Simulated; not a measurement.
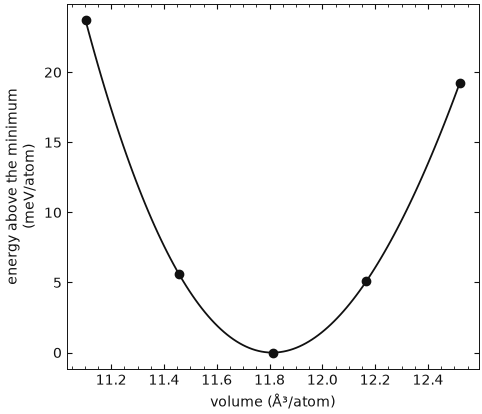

The picture above shows the energy above the minimum against volume.

Calculation: third-order Birch-Murnaghan fit to density functional energies at scaled volumes of the given relaxed cell, shape and atoms relaxed at each volume (as far as symmetry leaves them free); energies count from the fitted minimum; plane waves with PAW datasets, Γ-centred k mesh. Level: PBEsol, no spin polarisation.

### For which of these solids was it computed?
A. YNiC₂, Amm2 (No. 38)
B. Te₂Au, P-3m1 (No. 164)
C. HfB, Fm-3m (No. 225)

A, YNiC₂: energy above the minimum from 0.0 meV/atom to 23.7 meV/atom, V0 11.81 Å³/atom, B0 160 GPa. The others give: Te₂Au, energy above the minimum from 0.0 meV/atom to 25.6 meV/atom, V0 25.33 Å³/atom, B0 80 GPa; HfB, energy above the minimum from 0.0 meV/atom to 30.3 meV/atom, V0 13.72 Å³/atom, B0 180 GPa.

For YNiC₂, limits of the calculation: no spin polarisation, a magnetic state may lie lower.

Run times: 14 of the runs behind this (inputs of 2 to 4 atoms) took 4 s to 11 min of wall time each (median 2 min), on 1 to 2 threads of various AMD EPYC, Arm Neoverse and Intel Xeon processors. The hosts were shared, so the times are rough. The program was a development build.
